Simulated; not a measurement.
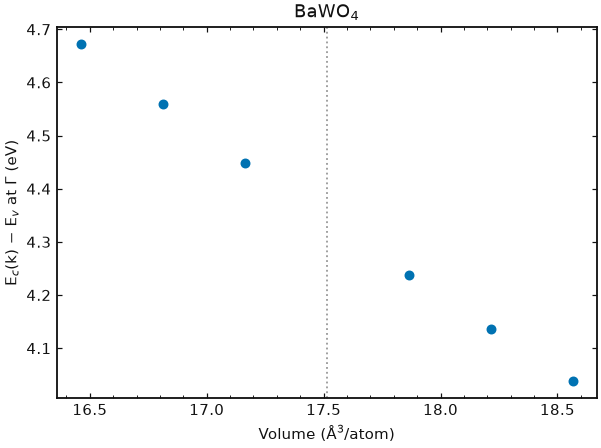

Lowest conduction level at Γ, counted from the valence-band top at Γ. One run is left out (dotted line).

System: BaWO₄, space group C2/c, 12 atoms in the primitive cell. The cell is scaled at fixed shape and fractional positions. At 17.51 Å³/atom, a = 7.55 Å, b = 7.55 Å, c = 5.71 Å, α = 112.19°, β = 112.19°, γ = 114.92°. Method: PBEsol, built-in PAW, no spin polarisation, no spin-orbit coupling, 5×5×7 k mesh, 420 eV cutoff.

| volume | Γ (eV) |
| --- | --- |
| 16.46 Å³/atom | 4.67 |
| 16.81 Å³/atom | 4.56 |
| 17.16 Å³/atom | 4.45 |
| 17.86 Å³/atom | 4.24 |
| 18.21 Å³/atom | 4.14 |
| 18.57 Å³/atom | 4.04 |

> Estimate the values at 17.51 Å³/atom.

A fit through the other points against the logarithm of the volume gives 4.34 eV at Γ (a straight line). The run itself gives 4.34 eV, within 0.01 eV of the estimate.

> What is the deformation potential dE/d ln V?

A straight line against ln V has a slope of −5.3 eV at Γ.

The smallest gap over all k points computed is 4.61, 4.52, 4.42, 4.33, 4.24, 4.14 and 4.04 eV in turn; it lies up to 0.06 eV under the lowest value plotted. Spin-orbit coupling is left out, which matters for W. The PAW data sets were made with another functional. LDA, GGA and most meta-GGA functionals understate gaps. The cell is a database's computed one. A mesh with an odd division misses points of the zone boundary, where a smaller gap can lie.

Time and hardware: 7 timed runs behind this (PBEsol single point; inputs of 12 atoms) took 28 to 36 s of wall time each (median 31 s), on 4 threads of Intel Xeon at 2.5 GHz (Skylake/Cascade Lake). Launch command: `dft run input.yaml --threads 4 --pin off --max-ram 11264MiB --backend cpu --events-out ev --progress --plain --runs-dir out`. The hosts were shared with other jobs. The program was a development build.
